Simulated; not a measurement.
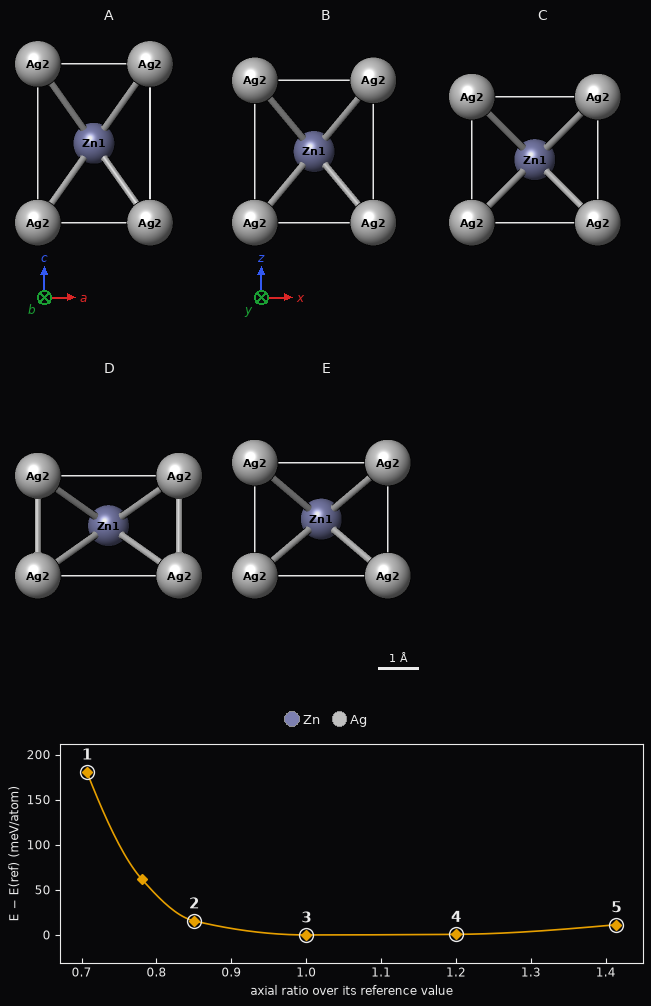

A scan of solid ZnAg (Pm-3m): the ratio of the cell's length along z to its lengths across, counted as 1 for the reference, is changed at fixed volume (a tetragonal or Bain path), with the atoms kept at their fractional coordinates. x, y and z are the Cartesian axes of the input. The frames are shuffled; the numbered points of the plot belong to them. The picture is a ball-and-stick view of the cell of the calculation, seen along the b axis.

All numbers below come from DFT LDA, scalar-relativistic, plane waves, PAW. Settings: plane-wave cutoff 420 eV; k-point mesh 16 × 16 × 16; occupations gaussian; smearing width 0.15 eV; no spin polarisation. Energies (free energies at the smearing named) are counted from the cell as listed in its source, which wasn't relaxed.

Which frame belongs to which numbered point?

Point 1 is frame D (the relative ratio 0.707, 180.7 meV/atom); 2 is frame E (the relative ratio 0.85, 15.7 meV/atom); 3 is frame C (the relative ratio 1.00, 0.0 meV/atom); 4 is frame B (the relative ratio 1.20, 0.6 meV/atom); 5 is frame A (the relative ratio 1.414, 11.3 meV/atom). Of the computed points the lowest is at the relative ratio 1.00, 0.0 meV/atom. The end points stand at 180.7 meV/atom (0.707) and 11.3 meV/atom (1.414). The unrelaxed reference is under a pressure of −8.2 GPa. The distortion takes the space group from Pm-3m to P4/mmm. At the relative ratio 1.414 the cell of the drawing goes a 3.156 → 2.812 Å, b 3.156 → 2.812 Å, c 3.156 → 3.976 Å.

Run times: 6 of the runs behind this (LDA single point; inputs of 2 atoms) took 7.6 to 15 s of wall time each (median 14 s), on one thread (processor not recorded). Launch command: `dft run input.yaml --threads 1 --pin off --max-ram 1228MiB --backend cpu --events-out ev --progress --plain --runs-dir out`. The program was a development build.
